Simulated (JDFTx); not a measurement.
# A series of single points on As

System: As (R-3m, 2 atoms in the cell).
Method: Kohn-Sham DFT of a periodic cell, PBEsol, PseudoDojo-SR-PBEsol-0.4.1-standard, no spin polarisation (JDFTx 1.7.0 (patched build)).

The 7 runs differ only in the geometry, by an even scaling of the cell at fixed fractional positions. The structure derives from an entry of the Crystallography Open Database.

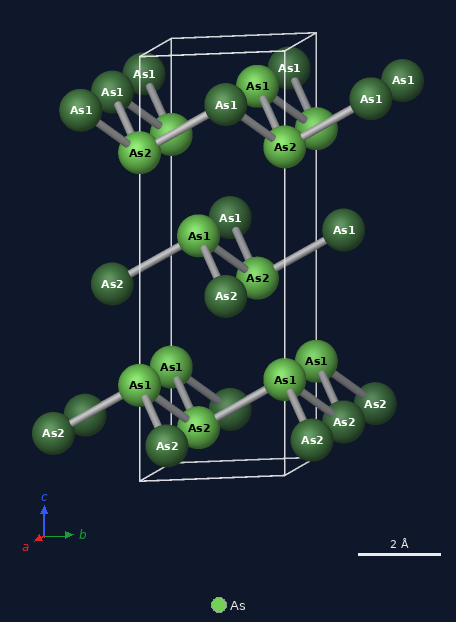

Figure 1. The structure of run 4 (ball-and-stick view of the cell 3 times as large as that of the calculation, set on its symmetry axes, seen slightly off an axis; neighbours outside the cell are drawn fainter; atoms are numbered from 1 in the order of the input). An atom can appear more than once, as a periodic image.

## Input of run 4
```
lattice \
    3.5541910346    -3.5541910346     0.0000000000 \
    2.0520131505     2.0520131505    -4.1040263011 \
    6.6406147546     6.6406147546     6.6406147546
coords-type Lattice
ion As     0.2260000000     0.2260000000     0.2260000000 1
ion As     0.7740000000     0.7740000000     0.7740000000 1

ion-species pseudo/As.upf
elec-cutoff 42 336
elec-ex-corr gga-PBEsol
kpoint-folding 9 9 9
elec-smearing Fermi 0.0018374661
elec-n-bands 22
electronic-SCF nIterations 100 energyDiffThreshold 1e-09
electronic-minimize nIterations 30 energyDiffThreshold 1e-7
forces-output-coords Cartesian

dump-name run.$VAR
dump End Ecomponents EigStats BandEigs Kpoints Forces Stress ElecDensity Dtot KEdensity
```

Command:
```bash
jdftx -c 1 -i As.in -o As.out
```

Lattice vectors (Å) and fractional positions of run 4:
```
   1.880797    1.085879    3.514062
  -1.880797    1.085879    3.514062
   0.000000   -2.171757    3.514062
As  0.226000  0.226000  0.226000
As  0.774000  0.774000  0.774000
```

Run 5 differs from it as follows:
```diff
-    3.5541910346    -3.5541910346     0.0000000000 \
-    2.0520131505     2.0520131505    -4.1040263011 \
-    6.6406147546     6.6406147546     6.6406147546
+    3.5777294095    -3.5777294095     0.0000000000 \
+    2.0656030377     2.0656030377    -4.1312060753 \
+    6.6845936174     6.6845936174     6.6845936174
```

## Results, with one run withheld

| run | volume per atom (Å³) | free energy per atom, from the lowest run given (meV) | pressure (GPa) |
| --- | --- | --- | --- |
| 1 | 20.239 | 23.78 | 5.83 |
| 2 | 20.669 | 10.85 | 3.80 |
| 3 | 21.100 | 3.10 | 1.98 |
| 4 | 21.530 | 0.00 | 0.34 |
| 5 | 21.961 | ? | ? |
| 6 | 22.392 | 6.00 | −2.49 |
| 7 | 22.822 | 14.32 | −3.70 |

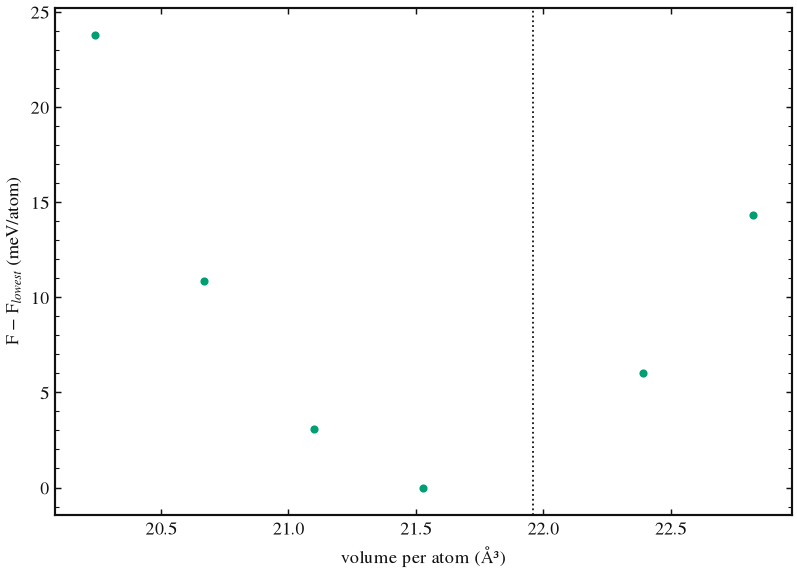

Figure 2. Free energy per atom of the runs given; the dotted line marks run 5.

Fit the runs given and predict run 5.

A cubic polynomial in V^(−2/3) (the Birch–Murnaghan form), fitted to the 6 runs given, misses them by at most 0.01 meV per atom. With x = V^(−2/3) − 0.12963 Å⁻², it reads F = 0.3447 + 1125.8 x + 7.0304e+05 x² + 4.8144e+05 x³ (meV per atom). At run 5 it gives 1.10 meV per atom, and the run itself gives 1.10. The slope of the fit gives a pressure −dF/dV of −1.14 GPa there, and the run prints −1.15 GPa. The fit has its minimum at 21.626 Å³ per atom, where V d²F/dV² gives 76.7 GPa. Cell shape and fractional positions are held, so this is the stiffness under even scaling; the relaxed bulk modulus wasn't computed.

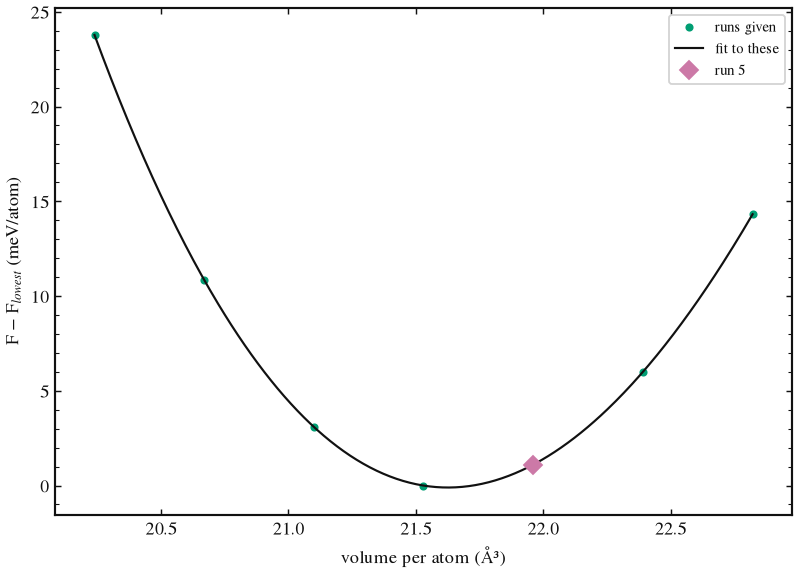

Figure 3. The fit and the withheld run.

## Some lines of the output (run 5)
```
[...]
unit cell volume = 296.402
     Etot =     -191.9445715209781156
        F =     -191.9446252521142071
	HOMO-LUMO gap: +0.003896
	Optical gap  : +0.021484 at state 28 ( [ +0.111111 +0.111111 +0.444444 ] spin 0 )
```

Timing: 7 timed runs behind this (PBEsol equation of state; inputs of 2 atoms) took 6.1 to 7.4 min of wall time each (median 6.4 min), on one thread of Intel Xeon Platinum 8259CL (Skylake/Cascade Lake). The hosts were shared with other jobs, which can slow a run.
